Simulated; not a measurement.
System: SiO₂, space group P4_32_12 (No. 96).

Structure:
```
CELL_PARAMETERS angstrom
4.94328 0.00000 0.00000
0.00000 4.94328 0.00000
0.00000 0.00000 6.86839
ATOMIC_POSITIONS crystal
Si 0.80444 0.80444 0.50000
Si 0.69556 0.30444 0.25000
Si 0.19556 0.19556 0.00000
Si 0.30444 0.69556 0.75000
O 0.26272 0.38655 0.81661
O 0.11345 0.76272 0.56661
O 0.73728 0.61345 0.31661
O 0.88655 0.23728 0.06661
O 0.76272 0.11345 0.43339
O 0.61345 0.73728 0.68339
O 0.23728 0.88655 0.93339
O 0.38655 0.26272 0.18339
```

Method: proper piezoelectric stress tensor of an insulator from Berry phases at small strains, Voigt columns xx yy zz yz xz xy, Cartesian axes of the cell vectors; plane waves with PAW datasets, Γ-centred k mesh. Level: LDA, no spin polarisation.

| setting | value |
| --- | --- |
| wave cutoff | 420 eV |
| k mesh | 6×6×4 |
| occupations | fixed |
| pressure | 0 GPa |
| ions | relaxed |
| strain amplitude | 0.002 |

Predict the piezoelectric tensor e in Voigt notation.

The largest components, equal in size at 0.009 C/m², are e14 and e25. Two components exceed 1 % of the largest: e14 = −0.009, e25 = 0.009 C/m².

```json
{"": "x", "xx": "0.000", "yy": "0.000", "zz": "0.000", "yz": "-0.009", "xz": "0.000", "xy": "0.000"}
{"": "y", "xx": "0.000", "yy": "0.000", "zz": "0.000", "yz": "0.000", "xz": "0.009", "xy": "0.000"}
{"": "z", "xx": "0.000", "yy": "0.000", "zz": "0.000", "yz": "0.000", "xz": "0.000", "xy": "0.000"}
```

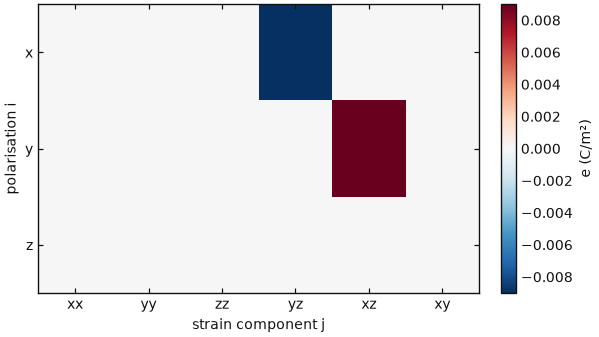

Cost: the LDA elastic-constant run behind this (12 atoms in its input) took 6.9 min of wall time on 4 threads of AMD EPYC 7R43 (Zen 3), with a peak memory of 0.78 GiB. Command: `dft run input.yaml --threads 4 --pin off --max-ram 12288MiB --backend cpu --events-out ev --progress --plain --runs-dir out`. The host was shared, and the program was a development build.
